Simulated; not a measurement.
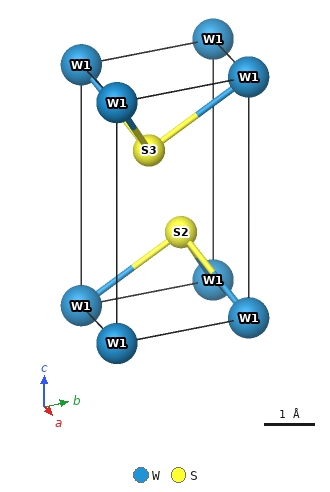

The input geometry of run A (ball-and-stick view of the cell of the calculation, seen slightly off an axis; atoms are numbered from 1 in the order of the input). Near neighbours in the crystal (not all of them lie inside the picture): W has 6 S at 2.52 Å; S has 3 W at 2.52 Å.

**Two runs on WS₂**

System: WS₂ (P-3m1, 3 atoms in the cell).
Method of run A: DFT PBE, scalar-relativistic, plane waves, PAW, no spin polarisation.

The structure was made by swapping elements on the sites of another compound; it need not be a known phase. Text and figures count atoms from 1; the logs count them from 0 in places.

### The input, run A
```yaml
crystal:
  lattice:
    - [3.5820863563, 0.0, 0.0]
    - [-1.7910431781, 3.1021777831, 0.0]
    - [0.0, 0.0, 5.0151114653]
  atoms:
    - { symbol: W, position: [0.0, 0.0, 0.0] }
    - { symbol: S, position: [0.3333333333, 0.6666666667, 0.286459421] }
    - { symbol: S, position: [0.6666666667, 0.3333333333, 0.713540579] }
basis:
  ecutwfc: 420
kpoints:
  mp_grid: { grid: [6, 6, 4] }
hamiltonian:
  xc: pbe
scf:
  occupations: { method: gaussian, width: 0.1 }
output:
  forces: true
  stress: true
  eigenvalues: true
```

Command:
```bash
dft run input.yaml --threads 1 --pin off --max-ram 1331MiB --backend cpu --events-out ev --progress --plain --runs-dir out
```

Hardware: 1 thread of an x86-64 CPU, shared host.

### Output, shortened to warnings, some set-up lines, iterations and results (run A)
```
Basis set: ecut = 420 eV, 1079 PW (Γ), exchange–correlation on 48×48×72 points (8 copies of the dense FFT grid, shifted against one another)
Symmetry: 12 space group operations
k-points: 24 of 144
Initial density: superposition of atomic densities (neutral atoms: chi_scale 0, normalization atom), corrected by the library's trained network
[...]
SCF iter   1: F=—  HF=-12189.625294 eV  |F-HF|=—  |Δ(HF+E_count)|=         —  Δρ=7.27e-3  dr2=1.62e-2  ethr=1.77e-3  ⟨swp⟩=5.0  Hψ=2240  notcnv=0
SCF iter   2: F=—  HF=-12189.622046 eV  |F-HF|=—  |Δ(HF+E_count)|=   3.25e-3  Δρ=3.19e-3  dr2=3.43e-3  ethr=6.24e-5  ⟨swp⟩=1.0  Hψ=600  notcnv=0
SCF iter   3: F=—  HF=-12189.621848 eV  |F-HF|=—  |Δ(HF+E_count)|=   1.97e-4  Δρ=4.25e-4  dr2=6.40e-5  ethr=1.32e-5  ⟨swp⟩=2.8  Hψ=723  notcnv=0
SCF iter   4: F=—  HF=-12189.621865 eV  |F-HF|=—  |Δ(HF+E_count)|=   1.64e-5  Δρ=7.15e-5  dr2=3.68e-6  ethr=2.46e-7  ⟨swp⟩=2.0  Hψ=590  notcnv=0
SCF iter   5: F=—  HF=-12189.621868 eV  |F-HF|=—  |Δ(HF+E_count)|=   2.83e-6  Δρ=2.54e-5  dr2=5.30e-7  ethr=1.42e-8  ⟨swp⟩=2.1  Hψ=581  notcnv=0
SCF iter   6: F=-12189.621868 eV  HF=-12189.621868 eV  |F-HF|=6.58e-9  |Δ(HF+E_count)|=   4.00e-7  Δρ=6.64e-6  dr2=4.56e-8  ethr=3.85e-10  ⟨swp⟩=6.0  Hψ=1895  notcnv=0
SCF 1 converged in 6 iterations: F = -12189.621868 eV  dr2 = 4.56e-8
SCF converged after 6 iterations
Free energy (F): -12189.621868 eV
Harris-Foulkes:  -12189.621868 eV  (|F-HF|=6.58e-9)
Internal energy: -12189.613108 eV  (E = F + TS)
E sigma→0 (E₀):  -12189.617488 eV
Entropy (-TS):   -0.008760 eV (-2.920 meV/atom)
Fermi energy:    11.147417 eV
--- Per-component energies (eV) ---
  E_band       = -197.454637
  E_kinetic    = 656.364824
  E_local      = -1323.181214  (includes V_loc(G=0)·N_el)
  E_nonlocal   = 57.883933
  E_hartree    = 477.860623
  E_xc         = -457.957852
  E_vxc        = -409.560077  (∫ρ·V_xc dr)
  E_paw        = -9762.737208  (= ΣΔE_a)
  E_vpaw       = -134.687749  (= ΣTr[D̂ρ^β])
  E_aug_tail   = -0.000051  (compensation charges beyond the density's cutoff)
  E_ewald      = -1837.846163
  E_smearing   = -0.008760  (= −TS)
  E_closure    = -0.000000  (closes the sum)
  Σ components = -12189.621868   (vs F -12189.621868, Δ=0.00e0)
--- Forces (eV/Å), atoms counted from 1 ---
  atom   1  W      0.00000000    -0.00000000     0.00000000
  atom   2  S      0.00000000    -0.00000000    -1.31971505
  atom   3  S     -0.00000000     0.00000000     1.31971505
  max |Σ_I F_I| component: 1.85e-17 eV/Å
--- Stress (GPa, compression-positive) ---
      -18.010055       0.000000      -0.000000
        0.000000     -18.010055       0.000000
       -0.000000       0.000000       1.270677
  P = ⅓ Tr σ = -11.5831 GPa (-115.831 kbar)
```

For run B the input was changed thus:
```diff
-  mp_grid: { grid: [6, 6, 4] }
+  mp_grid: { grid: [15, 15, 8] }
```

Predict how the results change.

The free energy of run B is 2.7 meV per atom lower, which measures how much it depends on this numerical setting. The number of SCF iterations is the same. The irreducible k-points go from 24 to 192.

### Output, shortened to warnings, some set-up lines, iterations and results (run B)
```
Basis set: ecut = 420 eV, 1079 PW (Γ), exchange–correlation on 48×48×72 points (8 copies of the dense FFT grid, shifted against one another)
Symmetry: 12 space group operations
k-points: 192 of 1800
Initial density: superposition of atomic densities (neutral atoms: chi_scale 0, normalization atom), corrected by the library's trained network
[...]
SCF iter   1: F=—  HF=-12189.632166 eV  |F-HF|=—  |Δ(HF+E_count)|=         —  Δρ=5.53e-3  dr2=1.06e-2  ethr=1.77e-3  ⟨swp⟩=5.0  Hψ=17945  notcnv=0
SCF iter   2: F=—  HF=-12189.630110 eV  |F-HF|=—  |Δ(HF+E_count)|=   2.06e-3  Δρ=2.52e-3  dr2=2.46e-3  ethr=4.08e-5  ⟨swp⟩=1.0  Hψ=4800  notcnv=0
SCF iter   3: F=—  HF=-12189.630057 eV  |F-HF|=—  |Δ(HF+E_count)|=   5.28e-5  Δρ=3.73e-4  dr2=5.41e-5  ethr=9.48e-6  ⟨swp⟩=2.9  Hψ=5750  notcnv=0
SCF iter   4: F=—  HF=-12189.630053 eV  |F-HF|=—  |Δ(HF+E_count)|=   4.11e-6  Δρ=6.43e-5  dr2=2.66e-6  ethr=2.08e-7  ⟨swp⟩=2.0  Hψ=4767  notcnv=0
SCF iter   5: F=—  HF=-12189.630055 eV  |F-HF|=—  |Δ(HF+E_count)|=   2.13e-6  Δρ=2.19e-5  dr2=3.43e-7  ethr=1.02e-8  ⟨swp⟩=2.0  Hψ=4747  notcnv=0
SCF iter   6: F=-12189.630056 eV  HF=-12189.630056 eV  |F-HF|=6.33e-9  |Δ(HF+E_count)|=   2.94e-7  Δρ=5.16e-6  dr2=2.73e-8  ethr=3.85e-10  ⟨swp⟩=6.0  Hψ=15061  notcnv=0
SCF 1 converged in 6 iterations: F = -12189.630056 eV  dr2 = 2.73e-8
SCF converged after 6 iterations
Free energy (F): -12189.630056 eV
Harris-Foulkes:  -12189.630056 eV  (|F-HF|=6.33e-9)
Internal energy: -12189.619856 eV  (E = F + TS)
E sigma→0 (E₀):  -12189.624956 eV
Entropy (-TS):   -0.010199 eV (-3.400 meV/atom)
Fermi energy:    11.097403 eV
--- Per-component energies (eV) ---
  E_band       = -197.460219
  E_kinetic    = 656.387210
  E_local      = -1323.205610  (includes V_loc(G=0)·N_el)
  E_nonlocal   = 57.889401
  E_hartree    = 477.861818
  E_xc         = -457.971953
  E_vxc        = -409.577883  (∫ρ·V_xc dr)
  E_paw        = -9762.734509  (= ΣΔE_a)
  E_vpaw       = -134.680383  (= ΣTr[D̂ρ^β])
  E_aug_tail   = -0.000051  (compensation charges beyond the density's cutoff)
  E_ewald      = -1837.846163
  E_smearing   = -0.010199  (= −TS)
  E_closure    = 0.000000  (closes the sum)
  Σ components = -12189.630056   (vs F -12189.630056, Δ=0.00e0)
--- Forces (eV/Å), atoms counted from 1 ---
  atom   1  W      0.00000000     0.00000000     0.00000000
  atom   2  S      0.00000000    -0.00000000    -1.31586873
  atom   3  S     -0.00000000     0.00000000     1.31586873
  max |Σ_I F_I| component: 2.22e-16 eV/Å
--- Stress (GPa, compression-positive) ---
      -17.881711       0.000000      -0.000000
        0.000000     -17.881711       0.000000
        0.000000       0.000000       1.216155
  P = ⅓ Tr σ = -11.5158 GPa (-115.158 kbar)
```

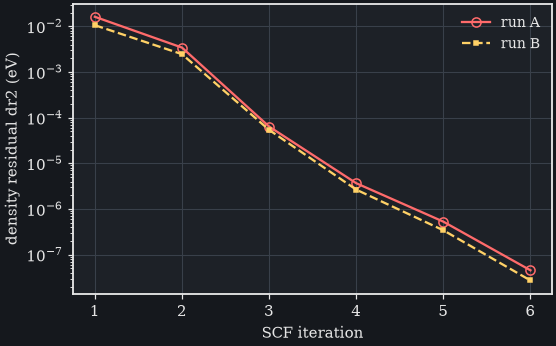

Convergence of the two runs: density residual dr2 against the SCF iteration. Run A takes 6 iterations in all, and run B takes 6.

### The two runs side by side

| quantity | run A | run B |
| --- | --- | --- |
| outcome | converged | converged |
| free energy per atom (eV) | −4063.2073 | −4063.2100 |
| energy per atom, smearing taken to zero (eV) | −4063.2058 | −4063.2083 |
| gap on the mesh (eV) | 0.00 | 0.00 |
| pressure (GPa) | −11.58 | −11.52 |
| largest force (eV/Å) | 1.320 | 1.316 |
| SCF iterations | 6 | 6 |
| irreducible k-points | 24 | 192 |
| plane waves at Γ | 1079 | 1079 |
| wall time (shared host) | 0.73 s | 3.5 s |

For both runs: Spin–orbit coupling is left out, which matters for W.
